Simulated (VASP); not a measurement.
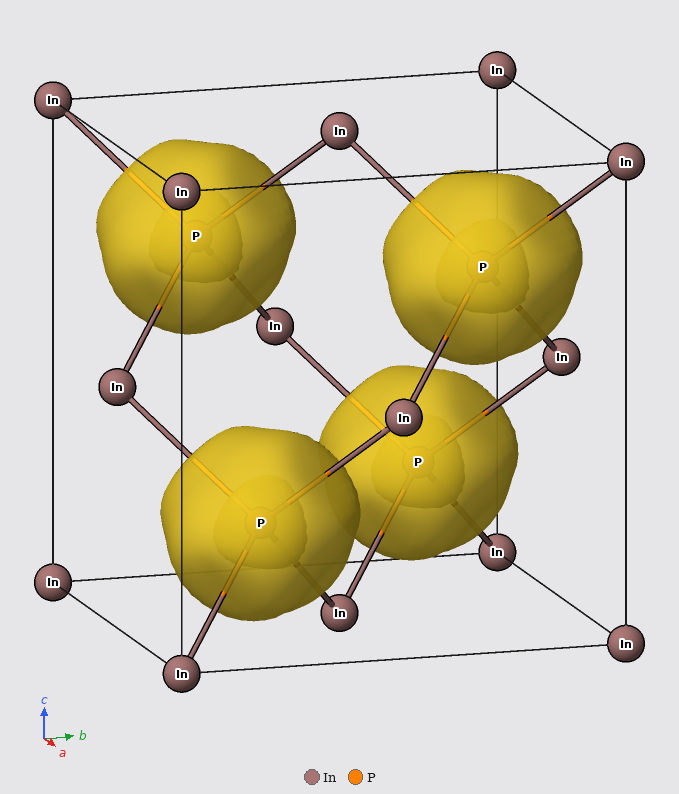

Figure 1: InP. Isosurface of the electron localisation function at 0.7 (yellow), seen slightly off an axis. Only the valence region is drawn (cores and ρ < 0.01 e/Å³ removed). Sticks mark near contacts.

Space group F222; changed on purpose from its base cell (strain +0.0625 x Voigt [1, -1, 0, 0, 0, 0], atoms carried along); computed pressure about 3 GPa in this cell.

All numbers below come from Kohn-Sham DFT of a periodic cell, PBE, VASP PAW PBE potentials, recommended (VASP).

Core electrons are frozen (PAW), and the valence fields are smoothed inside the atomic spheres.

What do the ELF domains correspond to?

The ELF exceeds this value in four regions wrapped around P (the valence shell of each), counted in one cell of 8 atoms. Regions shared between cells count once. Profiles from the grid: In–P (2.54 Å): the ELF peaks at about 0.90 in the valence shell of P, 0.9 Å from its nucleus, and is about 0.55 at the midpoint.

The PBE single point behind this (2 atoms in its input) took 49 s of wall time on one MPI rank of Intel Xeon Platinum 8488C (Sapphire Rapids). Command: `mpirun -np 1 vasp_std > vasp.out`. The host was shared, so the time is rough.
